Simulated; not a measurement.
A series of calculations on Tl

**1. Relaxation**

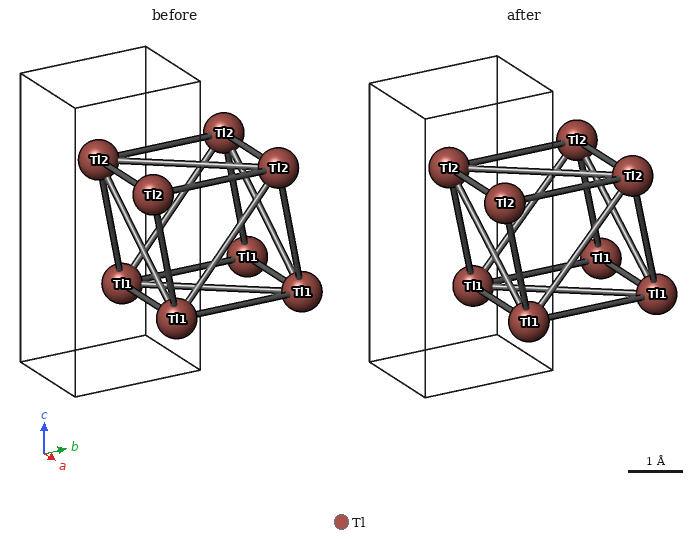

The structure of solid Tl (set up in P6_3/mmc) before (left) and after (right) a relaxation, at one scale.

The picture is a ball-and-stick view of the cell of the calculation, repeated 2 × 2 × 1 with one cell outlined, seen slightly off an axis.

Level of theory: DFT PBEsol, scalar-relativistic, plane waves, PAW. Settings: plane-wave cutoff 420 eV; k-point mesh 12 × 12 × 8; occupations gaussian; smearing width 0.1 eV; no spin polarisation; cell and atoms relaxed; force threshold 0.005 eV/Å; at most 80 steps.

### What changed between the two?

After 3 accepted moves (5 points after the start) the energy has fallen by 1.6 meV per atom. All forces vanish by symmetry, so only the cell relaxes. Pressure: 0.00 GPa at the start and −0.04 GPa at the end. The line search rejected the trial step at point 2 of the run, counted from 0. At 1 point the geometry stayed and the basis and grid were re-selected for the new cell (energy shift of less than 0.05 meV per atom at most each time). No atom moves by more than 0.005 Å relative to the cell. The volume changes by +0.5 %, with a = b 3.456 → 3.526 Å (+2.0 %), c 5.525 → 5.333 Å (−3.5 %). Near-neighbour distances that change, for instance: Tl1–Tl1 3.456 → 3.526 Å, Tl1–Tl2 3.408 → 3.355 Å. The space group stays P6_3/mmc (No. 194). The run took 9.2 s on 1 thread of AMD EPYC 9R45 96-Core Processor (Zen 5), on a shared host, peak memory 0.44 GiB.

**2. Relaxation**

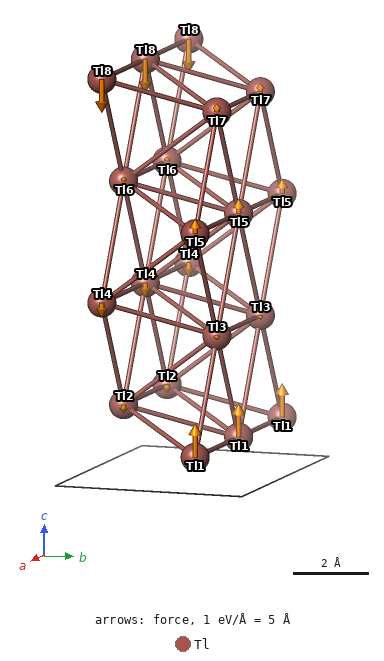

Starting geometry of a slab of composition Tl (cut from the P6_3/mmc phase) with the computed forces as orange arrows. A ball-and-stick model of the 2 × 1 repeat of the cell, outlined in the plane, without the vacuum, seen slightly off an axis.

Case: (1 0 0) slab, atoms relaxed. The slab is the (1 0 0) face of Tl.

Method: DFT PBEsol, scalar-relativistic, plane waves, PAW. Set-up: plane-wave cutoff 420 eV; k-point mesh 10 × 7 × 1; occupations gaussian; smearing width 0.1 eV; no spin polarisation; dipole correction; atoms relaxed in a fixed cell; force threshold 0.02 eV/Å; at most 60 steps.

Q: What follows when this structure is relaxed?

A: It isn't relaxed: the largest force vector, on Tl atoms, is 0.19 eV/Å. The final displacements follow the starting forces only in part (cosine between the two patterns 0.79). After 2 accepted moves (3 points after the start) the energy has fallen by 42.7 meV per cell of the calculation. Largest force component: 0.19 eV/Å at the start, 0.0074 eV/Å at the end. 1 step only repeated the SCF at the same geometry. The largest moves relative to the layer's centre, 0.23 Å, are those of Tl1 and Tl8. Tl8 goes along the normal (−c). The lattice vectors keep their values. Among the contacts that change: Tl1–Tl3 3.526 → 3.408 Å, Tl1–Tl2 3.355 → 3.296 Å, Tl3–Tl5 3.526 → 3.469 Å, Tl2–Tl3 3.355 → 3.402 Å. The run took 110 s on 1 thread of AMD EPYC 9R45 96-Core Processor (Zen 5), with other jobs on the host, peak memory 0.91 GiB.

**3. A change**

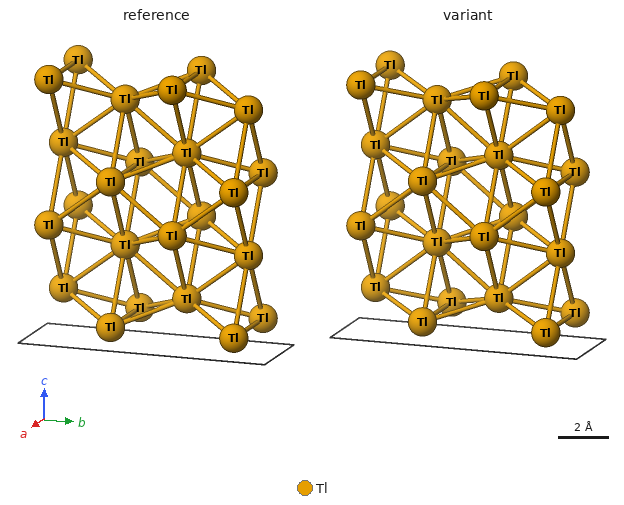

Left: a (1 0 0) slab of Tl as cut from the relaxed bulk. Right: the same structure after one change, at the same scale. A ball-and-stick model of the 1 × 2 repeat of the cell, outlined in the plane, without the vacuum, seen slightly off an axis.

Computed with an electronic-structure code, DFT PBEsol, scalar-relativistic, plane waves, PAW. Settings: plane-wave cutoff 420 eV; occupations gaussian; smearing width 0.1 eV; no spin polarisation. The k-mesh is chosen for each cell (10×7×11, 10×7×1).

The atoms of the slab are relaxed at the bulk's in-plane cell.

> And its effect?

The surface energy (mean of the two faces) falls from 0.35 to 0.34 J/m². The top spacing, between the Tl and Tl planes, goes from 1.02 to 0.80 Å (−21.0 %), the bottom one (Tl to Tl) from 1.02 to 0.80 Å (−21.0 %). The cell doesn't change. The largest moves relative to the layer's centre, 0.23 Å, are those of Tl atoms. Among the bonded contacts that change: Tl–Tl 3.526 → 3.408 to 3.526 Å, Tl–Tl 3.355 → 3.296 to 3.402 Å.
